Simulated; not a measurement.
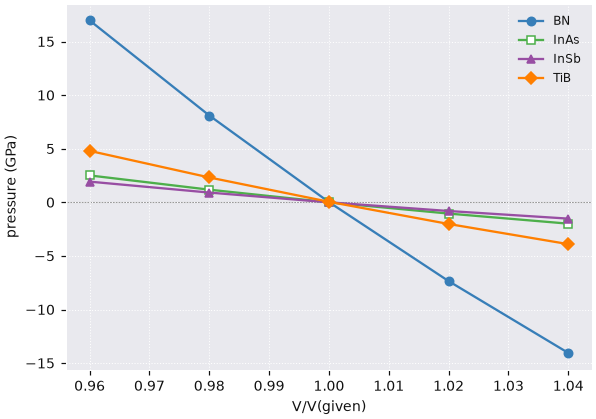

Method: plane-wave density functional theory, PAW datasets, Gaussian smearing 0.05 eV: equation of state, the given zero-pressure cell scaled in volume with shape and atoms relaxed (as far as symmetry leaves them free). Level: PBEsol, no spin polarisation.

- exact exchange fraction: 0
- fraction rule: fixed
- exchange screening: 0 1/Å
- wave cutoff: 420 eV

Figure. Pressure against V/V(given), with one curve for each compound, for BN, InAs, InSb and TiB (all in space group F-43m (No. 216)).

Settings that differ: BN: k mesh 12×12×12; InAs: k mesh 6×6×6; InSb: k mesh 6×6×6; TiB: k mesh 10×10×10; V(given) differs: BN 5.86 Å³/atom, InAs 28.23 Å³/atom, InSb 34.68 Å³/atom, TiB 14.76 Å³/atom.

For BN, the pressure falls from 16.97 GPa at V/V(given) 0.96 to −14.05 GPa at 1.04, and changes sign near 1.00. For InAs, the pressure falls from 2.51 GPa at V/V(given) 0.96 to −1.99 GPa at 1.04, and changes sign near 1.00. For InSb, the pressure falls from 1.93 GPa at V/V(given) 0.96 to −1.52 GPa at 1.04, and changes sign near 1.00. For TiB, the pressure falls from 4.80 GPa at V/V(given) 0.96 to −3.90 GPa at 1.04, and changes sign near 1.00.

Keep in mind: no spin-orbit coupling, which matters for these elements (InAs, InSb).

Cost: 20 of the runs behind this (PBEsol single point; inputs of 2 atoms) took 0.39 to 0.74 s of wall time each (median 0.63 s), on 4 threads of Arm Neoverse V1. Launch command: `dft run input.yaml --threads 4 --pin off --max-ram 8192MiB --backend cpu --events-out ev --progress --plain --runs-dir out`. The hosts were shared with other jobs. The program was a development build.
